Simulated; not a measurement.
**Run report: Hf$_{2}$Pd, single-point calculation**

System: Hf$_{2}$Pd (I4/mmm, 3 atoms in the cell).
Method: DFT, PBE, all-electron PAW with datasets made for the crystal, scalar-relativistic.

The structure derives from an entry of the Crystallography Open Database. It belongs to a series of runs on one base structure; here: datasets made for the crystal in place of LAPW.

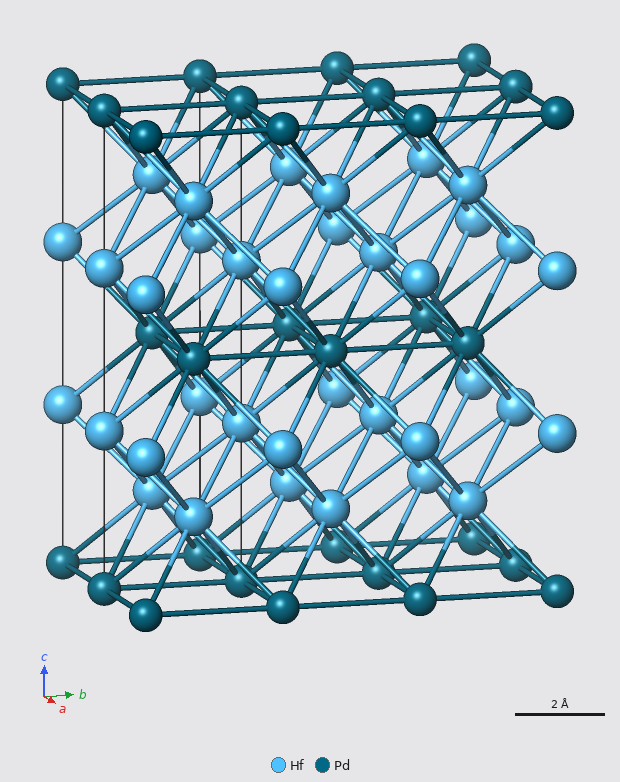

The structure (ball-and-stick view of the cell 2 times as large as that of the calculation, set on its symmetry axes, repeated 2 × 3 × 1, seen slightly off an axis). Near neighbours in the crystal (not all of them lie inside the picture): Hf has 4 Hf at 2.90 Å and 4 Pd at 2.97 Å; Pd has 8 Hf at 2.97 Å and 4 Pd at 3.25 Å.

**The input**
```yaml
crystal:
  lattice:
    - [-1.6255, 1.6255, 5.5305]
    - [1.6255, -1.6255, 5.5305]
    - [1.6255, 1.6255, -5.5305]
  atoms:
    - { symbol: Hf, position: [0.33, 0.33, 0.0] }
    - { symbol: Hf, position: [0.67, 0.67, 0.0] }
    - { symbol: Pd, position: [0.0, 0.0, 0.0] }
kpoints:
  mp_grid: { grid: [16, 16, 16] }
  band_path:
    path:
      - [0.0, 0.0, 0.0]
      - [0.0, 0.0, 0.5]
      - [0.25, 0.25, 0.25]
      - [0.0, 0.5, 0.0]
      - [0.0, 0.0, 0.0]
      - [0.5, 0.5, -0.5]
      - [0.271596589, 0.728403411, -0.271596589]
      - [-0.271596589, 0.271596589, 0.271596589]
      - [0.0, 0.0, 0.0]
    npoints: 8
scf:
  occupations: { method: fermi_dirac, width: 0.03 }
hamiltonian:
  xc: pbe
  pseudopotentials: { kind: all_electron, datasets: crystal }
output:
  forces: true
  stress: true
  eigenvalues: true
  efg: { contact_densities: true }
```

Run as:
```bash
dft run input.yaml --threads 1 --pin off --max-ram 3072MiB --backend cpu --events-out ev --progress --plain --runs-dir out
```

**Log**
```
basis.fft_grid_basis auto: the FFT boxes are laid along the combinations [[1, 0, 1], [0, 1, 1], [0, 0, 1]] of the cell's own vectors, 3.251, 3.251 and 5.989 Å long. The dense box has 24×24×40 points. Along the cell's own vectors, as sized, it would have 40×40×40, 2.78 times as many. Of the 16 symmetry operations that the crystal satisfies within crystal.symmetry.tolerance (time reversal apart; of a slab, those that keep its plane) the dense box along the cell's own vectors carries 16, and the one as laid loses 12 of those. basis.fft_grid_basis: typed keeps the cell's own vectors: state it where this run's energies or levels are differenced outside the engine with another run's, or held beside a run that keeps those vectors.
hamiltonian.pseudopotentials.datasets: crystal makes datasets for this crystal and solves the spheres of its atoms anew in each pass: cutoff 400.0 eV, the density's 1600.0 eV; recipe 41b7b28df37b.33, for an error of 0.50 meV an atom under PBE, 1.5 meV for the cell; an energy difference from a run of another recipe may be off by several times the error for the cell, under r2SCAN by more, where some 0.1 meV an atom stays at smaller errors; Pd in spheres of 1.376 Å, 10 of its electrons in bands, 8 on its site; Hf in spheres of 1.376 Å, 26 of its electrons in bands; only band paths and densities of states list, in semicore columns, the levels of the semicore shells that are solved separately: 4s of Pd, 4p of Pd
band count auto-derived: 41 (N_el = 62.0; filled up to band 31; 38 by the electrons, moments and atoms)
Pd, Hf: output.efg is read without spin–orbit coupling, which moves field gradients at and beside such atoms by some per cent and up to a factor of two; PAW files take it under magnetization.noncollinear and magnetization.spin_orbit
Engine: dft, x86_64-unknown-linux-gnu
Pseudopotentials: kind: all_electron
Pseudopotential: Hf, paw, valence charge 26, recommended cutoff 400 eV (normal), crystal/all_electron/pbe/scalar/gaussian/Hf, Koelling and Harmon's equation, gaussian nucleus
Pseudopotential: Pd, paw, valence charge 18, recommended cutoff 400 eV (normal), crystal/all_electron/pbe/scalar/gaussian/Pd, Koelling and Harmon's equation, gaussian nucleus
Functional definition: PBE
  parameter kappa = 0.804
  parameter beta = 0.06672455060314922
  exchange = pbe_x(kappa = kappa, mu = beta*pi^2/3)
  correlation = pbe_c(beta = beta)
Error: memory limit exceeded: the `scf loop` phase needs 6.79 GiB against the run's memory maximum of 3.00 GiB; largest carriers: site augmentations 5.93 GiB, unmodelled-tail allowance 0.28 GiB, ion tables 0.26 GiB, wavefunctions 0.23 GiB, density mixer 0.03 GiB; this run sums exchange and correlation above basis.xc_grid: 1 (its plan line states the level, which a resume's fixed deck keeps): xc box scratch, where this phase holds it, is freed by typing basis.xc_grid: 1 where that is served, the dense box, on which forces and the stress change with where the atoms sit on the grid; above 1 it holds sets of fields, each of the dense FFT grid's size, one where xc_sum_sets_ram_shed is told, and more where that grid is small for the threads, which a lower --threads can ease, or where more sets divide its points along the first axis more evenly among the threads; basis.xc_grid: 2 can take less where it holds more than four sets; beside a kernel that the sum folds it holds no such fields, which stand under nonlocal-correlation fold; on files that bring a core charge a lower level frees more under converged xc re-evaluation or converged xc re-evaluation excess, where this phase holds it, and far more under ion tables or, behind the SCF, source scf tables, which hold that charge on the exchange–correlation grid, the cube of the level in points for each point of the dense grid (where the key is left out runs that use forces, runs that use the stress, dielectric runs by a finite field, finite-displacement phonons, runs of phonons.displacement_patterns under a GGA or a meta-GGA, phonons by method: dfpt, dielectric runs by the response, runs on support functions, runs on PAW files under a meta-GGA or a hybrid on one, runs at kind: all_electron or under a hybrid on a GGA, runs under a text's formulas of a gradient, and runs on PAW files that evaluate rPW86 or Becke's exchange or LYP's correlation can take a finer level, which can go by the root key accuracy; a number is taken as typed; a frozen pass over a finer state takes that state's level too); a lower level also moves a phonon response's frequencies, a U that a linear-response series measures and a field's Born charges, by the response (dielectric, § Limitations, in the input reference) or by a finite field; with basis.ecutrho_ratio left out a phonons.method: dfpt run under a GGA can take a denser grid at level 1, and more memory; under checkpoint.post_process_only, output.atomic_orbital_hamiltonian's pass stands at its saved state's level: that level is lowered only in the run that saves the state, and a lower --threads takes less chiefly on a dense grid that is small for the threads; these 41 bands are the automatic count; the count by the electrons, moments and atoms is 38; an scf.n_extra_bands on which a cell solves 38 bands in all can need less memory (or more, where it leaves more of the atoms' orbitals to be made) and leaves fewer bands to a product that asks for more: output.active_space is refused or can cut a level unseen, output.topological_invariants then has fewer empty bands between the k-points, so that some cells may stay unresolved, phonons.self_consistent.nonlinear_electron_phonon_coupling a narrower window, whose figures can be far off, or no figures, and output.transmission under a hybrid functional is refused where they end too near its energies; wavefunction blocks cannot be spilled: a run that solves its atoms' spheres anew in each pass reads every wavefunction block at once
with nothing else changed it takes a maximum of at least 6.79 GiB, with nothing to spare, and 7.47 GiB leaves up to a tenth: --max-ram 7.47GiB where that set the maximum, else more of the term that did, and with no share typed, where 7.47 GiB is over 0.88 of the host's memory or its container's limit, a share of 0.88 or more that holds the maximum too (--max-ram-frac F), where one does; The budget is ten elevenths of this run's memory maximum, which was set by `override`, `--max-ram`. Only more of that lifts it, as far as the next of its terms, where there is one: `probe`, the memory found free on the host or within its container's limit (plus what this process already holds); `hard-limit-fraction`, `--max-ram-frac`'s share of the host's memory or its container's limit, at most the whole. Or run on fewer --threads (every phase holds memory for each worker), or reduce the deck (k-points, bands, cutoff, basis.xc_grid; a resume cannot: its deck is fixed); --dry-run prints the memory plan (there is none under scf.eigensolver.kind: dense, nor of a phonons: deck that is refused for the q-mesh of its integrals; under relax.cell it leaves out what runs after the relaxation; the manual's page Python interface lists what else it leaves out, under The engine at run.memory_plan())
```

**What the run reported**

| quantity | value |
| --- | --- |
| outcome | refused by the program |
| space group (tolerance 0.01 Å) | I4/mmm (139) |
| hardware | 1 thread of an x86-64 CPU, shared host |

The program refused the input: “memory limit exceeded: the `scf loop` phase needs 6.79 GiB against the run's memory maximum of 3.00 GiB; largest carriers: site augmentations 5.93 GiB, unmodelled-tail allowance 0.28 GiB, ion tables 0.26 GiB, wavefunctions 0.23 GiB, density mixer 0.03 GiB …”

The run behind this (3 atoms in its input) lasted 1.7 s of wall time on one thread (processor not recorded). The program was a development build.
